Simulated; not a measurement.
**Geometry relaxation, with input and output: HfS2 (part 1 of 2)**

HfS2 (P-3m1, 3 atoms in the cell), computed with DFT, PBE, dispersion d3bj, plane waves, PAW.

The structure derives from a Materials Project entry. The run did not end well.

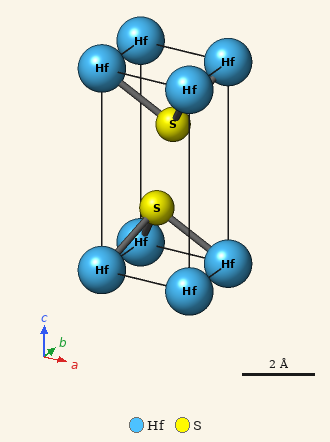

The input geometry (ball-and-stick view of the cell of the calculation, seen slightly off an axis).

## Input
```yaml
crystal:
  lattice:
    - [3.6055882677, 0.0, 0.0]
    - [-1.8027941338, 3.1225310354, 0.0]
    - [0.0, 0.0, 5.7689921125]
  atoms:
    - { symbol: Hf, position: [0.0, 0.0, 0.0] }
    - { symbol: S, position: [0.6666666667, 0.3333333333, 0.7475360122] }
    - { symbol: S, position: [0.3333333333, 0.6666666667, 0.2524639878] }
basis:
  ecutwfc: "250 eV"
kpoints:
  mp_grid: { grid: [15, 15, 8] }
hamiltonian:
  xc: pbe
  dispersion: d3bj
scf:
  occupations: { method: fixed }
output:
  forces: true
  eigenvalues: true
  stress: true
relax:
  adjacent_minimum: "off"
  f_tol: 0.001
  max_steps: 60
  cell: { stress_tol: 0.02, p_target: -1.0 }
```

Run on 1 thread of AMD EPYC (Zen 3), 192 GiB of memory available, shared host.

Command:
```bash
dft run input.yaml --threads 1 --pin off --max-ram 3072MiB --backend cpu --events-out ev --progress --plain --runs-dir out
```

## Output
```
Warning: basis.ecutwfc = 250 eV is below the records' recommended 420 eV, and the density's cutoff is lower with it unless basis.ecutrho_ratio is high enough to keep the records' density cutoff: compare with a run at a higher cutoff
The last accepted step is kept in [file] (removed where the run ends without a failure and the disk answers)
Engine: dft, x86_64-unknown-linux-gnu
Pseudopotentials: kind: paw
Pseudopotential: Hf, paw, valence charge 26, recommended cutoff 420 eV (normal), Hf.paw
Pseudopotential: S, paw, valence charge 6, recommended cutoff 420 eV (normal), S.paw
Functional definition: PBE
  parameter kappa = 0.804
  parameter beta = 0.06672455060314922
  exchange = pbe_x(kappa = kappa, mu = beta*pi^2/3)
  correlation = pbe_c(beta = beta)
Crystal: 3 atoms, lattice volume = 64.951 Å³
Basis set: ecut = 250 eV, 579 PW (Γ), exchange–correlation on 40×40×60 points (8 copies of the dense FFT grid, shifted against one another)
Bands: 23, of which v1, the nominal top of the filled ones, is band 19 counted from 1 (18 counted from 0)
Symmetry: 12 space group operations
Space group: P-3m1 (ITA 164), of the structure as read, at distance tolerance 4.0e-5 Å
k-points: 192 of 1800
Non-local potential: Hf, projectors of the file, l = 0: 3, l = 1: 2, l = 2: 2, l = 3: 3
Non-local potential: S, projectors of the file, l = 0: 2, l = 1: 2, l = 2: 2
PAW form: soft (Blöchl's): semilocal exchange-correlation on the pseudo side does not see the compensation charge
PAW one-centre angular grid: Hf, 590 points (default); XC on 64 Gauss nodes
PAW one-centre angular grid: S, 110 points (default); XC on 64 Gauss nodes
Initial density: superposition of atomic densities (neutral atoms: chi_scale 0, normalization atom), corrected by the library's trained network
Initial wavefunctions: pseudopotential atomic-orbital guess
Functional: x = pbe(κ = 0.804, μ = 0.2195149727645171), c = pbe(β = 0.06672455060314922)
SCF iter   1: F=—  HF=-17530.322410 eV  |F-HF|=—  |Δ(HF+E_count)|=         —  Δρ=7.44e-3  dr2=1.61e-2  ethr=1.77e-3  ⟨swp⟩=4.6  Hψ=15530  notcnv=0  defer=314
preconditioner: auto → Resta (q_TF=auto, 2.495 Å⁻¹)  ε∞=5.6  [insulator: Δε(μ)=0.845 eV  Ē_g=11.771 eV  n_scr=22 (ndim 8)  ℏωp=25.2 eV  f_vac=0.044  ε∞_Penn≈5.6]
SCF iter   2: F=—  HF=-17530.083359 eV  |F-HF|=—  |Δ(HF+E_count)|=   2.39e-1  Δρ=5.11e-3  dr2=2.24e-2  ethr=4.23e-5  ⟨swp⟩=3.0  Hψ=10346  notcnv=0  defer=379
SCF iter   3: F=—  HF=-17530.064406 eV  |F-HF|=—  |Δ(HF+E_count)|=   1.90e-2  Δρ=2.97e-3  dr2=4.31e-3  ethr=4.23e-5  ⟨swp⟩=2.0  Hψ=8453  notcnv=0  defer=379
SCF iter   4: F=—  HF=-17530.061681 eV  |F-HF|=—  |Δ(HF+E_count)|=   2.72e-3  Δρ=6.63e-4  dr2=2.63e-4  ethr=1.13e-5  ⟨swp⟩=2.0  Hψ=5956  notcnv=0  defer=379
SCF iter   5: F=—  HF=-17530.061558 eV  |F-HF|=—  |Δ(HF+E_count)|=   1.23e-4  Δρ=1.51e-4  dr2=1.77e-5  ethr=6.91e-7  ⟨swp⟩=2.0  Hψ=7871  notcnv=0  defer=262
SCF iter   6: F=—  HF=-17530.061884 eV  |F-HF|=—  |Δ(HF+E_count)|=   3.26e-4  Δρ=2.91e-5  dr2=8.81e-7  ethr=4.65e-8  ⟨swp⟩=2.0  Hψ=8057  notcnv=0  defer=4
SCF iter   7: F=-17530.061884 eV  HF=-17530.061884 eV  |F-HF|=1.55e-8  |Δ(HF+E_count)|=   1.97e-7  Δρ=5.92e-6  dr2=4.14e-8  ethr=2.63e-10  ⟨swp⟩=5.1  Hψ=18893  notcnv=0
SCF 1 converged in 7 iterations: F = -17530.061884 eV  dr2 = 4.14e-8
  greatest PAW one-centre occupation: 0.998 electrons in one spin orbital (limit 2), on the Hf atom at site 0 (counted from 0), in its partial waves of l = 1
relax step   1: F+E_penalty+E_count = -17530.06188428 eV  Δ(F+E_penalty+E_count) = +0.000e0 eV  max|allowed force component| = 1.804e-2 eV/Å  Δτ_max = 0.0000 Å  P = +0.001 GPa  Ω = 64.951 Å³  (7 SCF iters, dr2 threshold 1.00e-7 eV, accepted)
Crystal: 3 atoms, lattice volume = 67.780 Å³
Basis set: ecut = 250 eV, 603 PW (Γ), exchange–correlation on 40×40×60 points (8 copies of the dense FFT grid, shifted against one another)
Initial density: handed on by an earlier stage of this run
Initial wavefunctions: those handed on with the density
iter 1 solved again at ethr=1.30e-4 eV; its pass at ethr=3.10e-3 eV (dr2=4.95e-2 eV) is discarded
SCF iter   1: F=—  HF=-17529.729245 eV  |F-HF|=—  |Δ(HF+E_count)|=         —  Δρ=4.68e-3  dr2=4.96e-2  ethr=1.30e-4  ⟨swp⟩=1.0  Hψ=20754  notcnv=0  defer=241
preconditioner: auto → Resta (q_TF=auto, 2.477 Å⁻¹)  ε∞=4.8  [insulator: Δε(μ)=1.117 eV  Ē_g=12.703 eV  n_scr=22 (ndim 8)  ℏωp=24.7 eV  f_vac=0.083  ε∞_Penn≈4.8]
SCF iter   2: F=—  HF=-17529.710916 eV  |F-HF|=—  |Δ(HF+E_count)|=   1.83e-2  Δρ=1.95e-3  dr2=4.63e-3  ethr=1.30e-4  ⟨swp⟩=3.1  Hψ=8133  notcnv=0  defer=380
SCF iter   3: F=—  HF=-17529.709722 eV  |F-HF|=—  |Δ(HF+E_count)|=   1.19e-3  Δρ=8.96e-4  dr2=9.28e-4  ethr=1.22e-5  ⟨swp⟩=2.0  Hψ=6077  notcnv=0  defer=378
SCF iter   4: F=—  HF=-17529.709650 eV  |F-HF|=—  |Δ(HF+E_count)|=   7.25e-5  Δρ=2.58e-4  dr2=7.81e-5  ethr=2.44e-6  ⟨swp⟩=2.0  Hψ=5594  notcnv=0  defer=257
SCF iter   5: F=—  HF=-17529.709717 eV  |F-HF|=—  |Δ(HF+E_count)|=   6.66e-5  Δρ=7.70e-5  dr2=8.03e-6  ethr=2.05e-7  ⟨swp⟩=2.0  Hψ=5658  notcnv=0  defer=62
SCF iter   6: F=-17529.709725 eV  HF=-17529.709725 eV  |F-HF|=4.25e-7  |Δ(HF+E_count)|=   8.36e-6  Δρ=1.66e-5  dr2=2.07e-7  ethr=7.89e-10  ⟨swp⟩=6.2  Hψ=21896  notcnv=0
SCF 2 converged in 6 iterations: F = -17529.709725 eV  dr2 = 2.07e-7
  greatest PAW one-centre occupation: 1.001 electrons in one spin orbital (limit 2), on the Hf atom at site 0 (counted from 0), in its partial waves of l = 1
relax step   2: F+E_penalty+E_count = -17529.70972533 eV  Δ(F+E_penalty+E_count) = +3.522e-1 eV  max|allowed force component| = 1.153e-1 eV/Å  Δτ_max = 0.0510 Å  P = -4.890 GPa  Ω = 67.780 Å³  energy of the carried Pulay correction = -3.022e-1 eV  (6 SCF iters, dr2 threshold 3.00e-7 eV, rejected (line search))
[... from here on the SCF iterations and repeated set-up lines of each step are left out, up to the last step ...]
SCF 3 converged in 10 iterations: F = -17530.010926 eV  dr2 = 1.28e-12
relax step   3: F+E_penalty+E_count = -17530.01092581 eV  Δ(F+E_penalty+E_count) = +5.096e-2 eV  max|allowed force component| = 2.988e-2 eV/Å  Δτ_max = 0.0079 Å  P = -0.828 GPa  Ω = 65.405 Å³  energy of the carried Pulay correction = -4.941e-2 eV  (10 SCF iters, accepted)
SCF 4 converged in 3 iterations: F = -17530.010029 eV  dr2 = 1.39e-8
relax step   4: F+E_penalty+E_count = -17530.01002903 eV  Δ(F+E_penalty+E_count) = +8.968e-4 eV  max|allowed force component| = 2.679e-2 eV/Å  Δτ_max = 0.0001 Å  P = -0.859 GPa  Ω = 65.413 Å³  energy of the carried Pulay correction = -5.027e-2 eV  (3 SCF iters, dr2 threshold 1.15e-7 eV, accepted)
SCF 5 converged in 4 iterations: F = -17530.008123 eV  dr2 = 9.88e-9
relax step   5: F+E_penalty+E_count = -17530.00812256 eV  Δ(F+E_penalty+E_count) = +1.906e-3 eV  max|allowed force component| = 2.055e-3 eV/Å  Δτ_max = 0.0017 Å  P = -1.010 GPa  Ω = 65.430 Å³  energy of the carried Pulay correction = -5.213e-2 eV  (4 SCF iters, dr2 threshold 8.50e-8 eV, accepted)
SCF 6 converged in 5 iterations: F = -17530.009059 eV  dr2 = 3.49e-10
relax step   6: F+E_penalty+E_count = -17530.00905859 eV  Δ(F+E_penalty+E_count) = -9.360e-4 eV  max|allowed force component| = 1.601e-4 eV/Å  Δτ_max = 0.0003 Å  P = -1.002 GPa  Ω = 65.422 Å³  energy of the carried Pulay correction = -5.124e-2 eV  (5 SCF iters, dr2 threshold 1.05e-9 eV, accepted)
SCF 7 converged in 8 iterations: F = -17530.056239 eV  dr2 = 6.65e-13
relax step   7: F+E_penalty+E_count = -17530.05623913 eV  Δ(F+E_penalty+E_count) = -4.718e-2 eV  max|allowed force component| = 1.049e-4 eV/Å  Δτ_max = 0.0000 Å  P = -0.362 GPa  Ω = 65.422 Å³  stress off target by 7.32e-1 GPa  SCF on the basis re-selected at this cell (its energy is not comparable with the rows above)  (8 SCF iters)
SCF 8 converged in 5 iterations: F = -17530.017215 eV  dr2 = 1.14e-7
relax step   8: F+E_penalty+E_count = -17530.01721537 eV  Δ(F+E_penalty+E_count) = +3.902e-2 eV  max|allowed force component| = 1.548e-3 eV/Å  Δτ_max = 0.0056 Å  P = -0.759 GPa  Ω = 65.768 Å³  energy of the carried Pulay correction = -3.786e-2 eV  (5 SCF iters, dr2 threshold 3.00e-7 eV, accepted)
SCF 9 converged in 5 iterations: F = -17529.996082 eV  dr2 = 2.42e-8
relax step   9: F+E_penalty+E_count = -17529.99608218 eV  Δ(F+E_penalty+E_count) = +2.113e-2 eV  max|allowed force component| = 4.645e-3 eV/Å  Δτ_max = 0.0027 Å  P = -0.986 GPa  Ω = 65.951 Å³  energy of the carried Pulay correction = -5.801e-2 eV  (5 SCF iters, dr2 threshold 1.49e-7 eV, accepted)
SCF 10 converged in 5 iterations: F = -17529.993152 eV  dr2 = 1.10e-9
relax step  10: F+E_penalty+E_count = -17529.99315215 eV  Δ(F+E_penalty+E_count) = +2.930e-3 eV  max|allowed force component| = 1.835e-3 eV/Å  Δτ_max = 0.0008 Å  P = -0.998 GPa  Ω = 65.977 Å³  energy of the carried Pulay correction = -6.078e-2 eV  (5 SCF iters, dr2 threshold 2.48e-9 eV, accepted)
SCF 11 converged in 5 iterations: F = -17529.993383 eV  dr2 = 6.71e-11
relax step  11: F+E_penalty+E_count = -17529.99338301 eV  Δ(F+E_penalty+E_count) = -2.309e-4 eV  max|allowed force component| = 4.772e-5 eV/Å  Δτ_max = 0.0001 Å  P = -1.000 GPa  Ω = 65.975 Å³  energy of the carried Pulay correction = -6.057e-2 eV  (5 SCF iters, dr2 threshold 1.17e-9 eV, accepted)
SCF 12 converged in 8 iterations: F = -17530.055480 eV  dr2 = 1.11e-12
relax step  12: F+E_penalty+E_count = -17530.05548024 eV  Δ(F+E_penalty+E_count) = -6.210e-2 eV  max|allowed force component| = 4.484e-4 eV/Å  Δτ_max = 0.0000 Å  P = -0.628 GPa  Ω = 65.975 Å³  stress off target by 5.70e-1 GPa  SCF on the basis re-selected at this cell (its energy is not comparable with the rows above)  (8 SCF iters)
SCF 13 converged in 5 iterations: F = -17530.011094 eV  dr2 = 1.36e-7
relax step  13: F+E_penalty+E_count = -17530.01109419 eV  Δ(F+E_penalty+E_count) = +4.439e-2 eV  max|allowed force component| = 6.225e-3 eV/Å  Δτ_max = 0.0074 Å  P = -0.933 GPa  Ω = 66.366 Å³  energy of the carried Pulay correction = -4.258e-2 eV  (5 SCF iters, dr2 threshold 3.00e-7 eV, accepted)
SCF 14 converged in 4 iterations: F = -17530.007768 eV  dr2 = 1.27e-8
relax step  14: F+E_penalty+E_count = -17530.00776771 eV  Δ(F+E_penalty+E_count) = +3.326e-3 eV  max|allowed force component| = 1.532e-3 eV/Å  Δτ_max = 0.0002 Å  P = -1.005 GPa  Ω = 66.395 Å³  energy of the carried Pulay correction = -4.574e-2 eV  (4 SCF iters, dr2 threshold 1.50e-8 eV, accepted)
SCF 15 converged in 6 iterations: F = -17530.007559 eV  dr2 = 4.86e-11
relax step  15: F+E_penalty+E_count = -17530.00755925 eV  Δ(F+E_penalty+E_count) = +2.085e-4 eV  max|allowed force component| = 4.796e-5 eV/Å  Δτ_max = 0.0001 Å  P = -1.000 GPa  Ω = 66.396 Å³  energy of the carried Pulay correction = -4.594e-2 eV  (6 SCF iters, dr2 threshold 1.47e-10 eV, accepted)
SCF 16 converged in 8 iterations: F = -17530.055586 eV  dr2 = 6.84e-13
relax step  16: F+E_penalty+E_count = -17530.05558562 eV  Δ(F+E_penalty+E_count) = -4.803e-2 eV  max|allowed force component| = 2.348e-4 eV/Å  Δτ_max = 0.0000 Å  P = -0.777 GPa  Ω = 66.396 Å³  stress off target by 4.34e-1 GPa  SCF on the basis re-selected at this cell (its energy is not comparable with the rows above)  (8 SCF iters)
SCF 17 converged in 5 iterations: F = -17530.023857 eV  dr2 = 8.22e-8
relax step  17: F+E_penalty+E_count = -17530.02385673 eV  Δ(F+E_penalty+E_count) = +3.173e-2 eV  max|allowed force component| = 2.539e-4 eV/Å  Δτ_max = 0.0051 Å  P = -0.998 GPa  Ω = 66.677 Å³  energy of the carried Pulay correction = -3.032e-2 eV  (5 SCF iters, dr2 threshold 3.00e-7 eV, accepted)
SCF 18 converged in 8 iterations: F = -17530.055900 eV  dr2 = 2.64e-12
relax step  18: F+E_penalty+E_count = -17530.05589961 eV  Δ(F+E_penalty+E_count) = -3.204e-2 eV  max|allowed force component| = 7.692e-5 eV/Å  Δτ_max = 0.0000 Å  P = -0.852 GPa  Ω = 66.677 Å³  stress off target by 3.30e-1 GPa  SCF on the basis re-selected at this cell (its energy is not comparable with the rows above)  (8 SCF iters)
SCF 19 converged in 5 iterations: F = -17530.033159 eV  dr2 = 4.35e-8
relax step  19: F+E_penalty+E_count = -17530.03315898 eV  Δ(F+E_penalty+E_count) = +2.274e-2 eV  max|allowed force component| = 3.627e-5 eV/Å  Δτ_max = 0.0038 Å  P = -0.996 GPa  Ω = 66.879 Å³  energy of the carried Pulay correction = -2.168e-2 eV  (5 SCF iters, dr2 threshold 2.73e-7 eV, accepted)
SCF 20 converged in 8 iterations: F = -17530.053821 eV  dr2 = 4.11e-13
relax step  20: F+E_penalty+E_count = -17530.05382128 eV  Δ(F+E_penalty+E_count) = -2.066e-2 eV  max|allowed force component| = 4.215e-4 eV/Å  Δτ_max = 0.0000 Å  P = -0.890 GPa  Ω = 66.879 Å³  stress off target by 2.49e-1 GPa  SCF on the basis re-selected at this cell (its energy is not comparable with the rows above)  (8 SCF iters)
SCF 21 converged in 5 iterations: F = -17530.036070 eV  dr2 = 2.70e-8
relax step  21: F+E_penalty+E_count = -17530.03607018 eV  Δ(F+E_penalty+E_count) = +1.775e-2 eV  max|allowed force component| = 1.605e-5 eV/Å  Δτ_max = 0.0030 Å  P = -0.998 GPa  Ω = 67.037 Å³  energy of the carried Pulay correction = -1.689e-2 eV  (5 SCF iters, dr2 threshold 1.56e-7 eV, accepted)
SCF 22 converged in 8 iterations: F = -17530.052938 eV  dr2 = 1.65e-13
relax step  22: F+E_penalty+E_count = -17530.05293840 eV  Δ(F+E_penalty+E_count) = -1.687e-2 eV  max|allowed force component| = 1.059e-4 eV/Å  Δτ_max = 0.0000 Å  P = -0.914 GPa  Ω = 67.037 Å³  stress off target by 2.01e-1 GPa  SCF on the basis re-selected at this cell (its energy is not comparable with the rows above)  (8 SCF iters)
SCF 23 converged in 5 iterations: F = -17530.038731 eV  dr2 = 1.74e-8
relax step  23: F+E_penalty+E_count = -17530.03873148 eV  Δ(F+E_penalty+E_count) = +1.421e-2 eV  max|allowed force component| = 6.904e-6 eV/Å  Δτ_max = 0.0024 Å  P = -0.999 GPa  Ω = 67.163 Å³  energy of the carried Pulay correction = -1.350e-2 eV  (5 SCF iters, dr2 threshold 1.01e-7 eV, accepted)
SCF 24 converged in 8 iterations: F = -17530.050949 eV  dr2 = 2.02e-13
relax step  24: F+E_penalty+E_count = -17530.05094948 eV  Δ(F+E_penalty+E_count) = -1.222e-2 eV  max|allowed force component| = 1.415e-4 eV/Å  Δτ_max = 0.0000 Å  P = -0.929 GPa  Ω = 67.163 Å³  stress off target by 1.63e-1 GPa  SCF on the basis re-selected at this cell (its energy is not comparable with the rows above)  (8 SCF iters)
SCF 25 converged in 5 iterations: F = -17530.039059 eV  dr2 = 1.22e-8
relax step  25: F+E_penalty+E_count = -17530.03905940 eV  Δ(F+E_penalty+E_count) = +1.189e-2 eV  max|allowed force component| = 1.758e-5 eV/Å  Δτ_max = 0.0020 Å  P = -1.000 GPa  Ω = 67.269 Å³  energy of the carried Pulay correction = -1.128e-2 eV  (5 SCF iters, dr2 threshold 6.64e-8 eV, accepted)
SCF 26 converged in 7 iterations: F = -17530.049003 eV  dr2 = 3.70e-12
relax step  26: F+E_penalty+E_count = -17530.04900334 eV  Δ(F+E_penalty+E_count) = -9.944e-3 eV  max|allowed force component| = 3.111e-4 eV/Å  Δτ_max = 0.0000 Å  P = -0.942 GPa  Ω = 67.269 Å³  stress off target by 1.39e-1 GPa  SCF on the basis re-selected at this cell (its energy is not comparable with the rows above)  (7 SCF iters)
SCF 27 converged in 5 iterations: F = -17530.039175 eV  dr2 = 8.58e-9
relax step  27: F+E_penalty+E_count = -17530.03917483 eV  Δ(F+E_penalty+E_count) = +9.829e-3 eV  max|allowed force component| = 1.890e-4 eV/Å  Δτ_max = 0.0017 Å  P = -0.996 GPa  Ω = 67.356 Å³  energy of the carried Pulay correction = -9.324e-3 eV  (5 SCF iters, dr2 threshold 4.85e-8 eV, accepted)
SCF 28 converged in 7 iterations: F = -17530.048679 eV  dr2 = 2.87e-12
relax step  28: F+E_penalty+E_count = -17530.04867915 eV  Δ(F+E_penalty+E_count) = -9.504e-3 eV  max|allowed force component| = 5.971e-5 eV/Å  Δτ_max = 0.0000 Å  P = -0.954 GPa  Ω = 67.356 Å³  stress off target by 1.06e-1 GPa  SCF on the basis re-selected at this cell (its energy is not comparable with the rows above)  (7 SCF iters)
SCF 29 converged in 5 iterations: F = -17530.041042 eV  dr2 = 5.06e-9
relax step  29: F+E_penalty+E_count = -17530.04104218 eV  Δ(F+E_penalty+E_count) = +7.637e-3 eV  max|allowed force component| = 5.880e-4 eV/Å  Δτ_max = 0.0012 Å  P = -1.001 GPa  Ω = 67.423 Å³  energy of the carried Pulay correction = -7.236e-3 eV  (5 SCF iters, dr2 threshold 2.82e-8 eV, accepted)
SCF 30 converged in 7 iterations: F = -17530.047813 eV  dr2 = 2.05e-12
relax step  30: F+E_penalty+E_count = -17530.04781310 eV  Δ(F+E_penalty+E_count) = -6.771e-3 eV  max|allowed force component| = 4.211e-4 eV/Å  Δτ_max = 0.0000 Å  P = -0.966 GPa  Ω = 67.423 Å³  stress off target by 7.90e-2 GPa  SCF on the basis re-selected at this cell (its energy is not comparable with the rows above)  (7 SCF iters)
SCF 31 converged in 5 iterations: F = -17530.041996 eV  dr2 = 3.09e-9
relax step  31: F+E_penalty+E_count = -17530.04199571 eV  Δ(F+E_penalty+E_count) = +5.817e-3 eV  max|allowed force component| = 6.213e-5 eV/Å  Δτ_max = 0.0010 Å  P = -0.998 GPa  Ω = 67.475 Å³  energy of the carried Pulay correction = -5.508e-3 eV  (5 SCF iters, dr2 threshold 1.56e-8 eV, accepted)
SCF 32 converged in 7 iterations: F = -17530.047120 eV  dr2 = 1.36e-12
relax step  32: F+E_penalty+E_count = -17530.04712014 eV  Δ(F+E_penalty+E_count) = -5.124e-3 eV  max|allowed force component| = 4.650e-5 eV/Å  Δτ_max = 0.0000 Å  P = -0.971 GPa  Ω = 67.475 Å³  stress off target by 6.77e-2 GPa  SCF on the basis re-selected at this cell (its energy is not comparable with the rows above)  (7 SCF iters)
basis re-selected at this cell: Δ(F+E_penalty+E_count) = -5.124e-3 eV, ΔP = +0.027 GPa vs the last step (what re-selecting the basis moved, of the pressure what is left beyond the Pulay correction that the steps carried, after the strain that the cell walked since its last selection, with what the two solves' SCF thresholds leave and, on support functions, any second-order correction that the steps lacked; it is no measure of the basis error at this ecutwfc). This SCF's stress stands 6.77e-2 GPa from its target on what of the cell is left free (relax.cell.stress_tol is 2.00e-2 GPa) and its largest allowed force component is 4.65e-5 eV/Å (relax.f_tol is 1.00e-3 eV/Å): not within both, so this SCF does not close the relaxation
Crystal: 3 atoms, lattice volume = 67.519 Å³
iter 1 solved again at ethr=1.95e-8 eV; its pass at ethr=3.10e-3 eV (dr2=7.41e-6 eV) is discarded
SCF iter   1: F=—  HF=-17530.042342 eV  |F-HF|=—  |Δ(HF+E_count)|=         —  Δρ=6.42e-5  dr2=6.87e-6  ethr=1.95e-8  ⟨swp⟩=2.3  Hψ=19761  notcnv=0
preconditioner: auto → Resta (q_TF=auto, 2.479 Å⁻¹)  ε∞=4.8  [insulator: Δε(μ)=1.024 eV  Ē_g=12.722 eV  n_scr=22 (ndim 8)  ℏωp=24.8 eV  f_vac=0.077  ε∞_Penn≈4.8]
SCF iter   2: F=—  HF=-17530.042161 eV  |F-HF|=—  |Δ(HF+E_count)|=   1.81e-4  Δρ=3.40e-5  dr2=9.78e-7  ethr=1.81e-8  ⟨swp⟩=2.0  Hψ=8051  notcnv=0
SCF iter   3: F=—  HF=-17530.042161 eV  |F-HF|=—  |Δ(HF+E_count)|=   2.11e-7  Δρ=1.36e-5  dr2=1.69e-7  ethr=2.57e-9  ⟨swp⟩=2.0  Hψ=5898  notcnv=0
SCF iter   4: F=—  HF=-17530.042161 eV  |F-HF|=—  |Δ(HF+E_count)|=   4.26e-9  Δρ=3.93e-6  dr2=1.64e-8  ethr=4.45e-10  ⟨swp⟩=2.0  Hψ=5580  notcnv=0
SCF iter   5: F=-17530.042161 eV  HF=-17530.042161 eV  |F-HF|=1.20e-9  |Δ(HF+E_count)|=   1.02e-8  Δρ=1.13e-6  dr2=2.20e-9  ethr=3.02e-11  ⟨swp⟩=6.2  Hψ=18993  notcnv=0
SCF 33 converged in 5 iterations: F = -17530.042161 eV  dr2 = 2.20e-9
relax step  33: F+E_penalty+E_count = -17530.04216062 eV  Δ(F+E_penalty+E_count) = +4.960e-3 eV  max|allowed force component| = 2.721e-4 eV/Å  Δτ_max = 0.0008 Å  P = -1.001 GPa  Ω = 67.519 Å³  energy of the carried Pulay correction = -4.694e-3 eV  (5 SCF iters, dr2 threshold 1.15e-8 eV, accepted)
iter 1 solved again at ethr=1.11e-7 eV; its pass at ethr=3.10e-3 eV (dr2=4.24e-5 eV) is discarded
SCF iter   1: F=—  HF=-17530.047558 eV  |F-HF|=—  |Δ(HF+E_count)|=         —  Δρ=3.43e-5  dr2=3.70e-7  ethr=1.11e-7  ⟨swp⟩=3.6  Hψ=27394  notcnv=0  defer=379
```

Time and hardware: the run behind this (3 atoms in its input) was stopped at its time limit after 6.7 min of wall time on one thread of AMD EPYC 7R43 (Zen 3). The machine was shared with other jobs. The program was a development build.
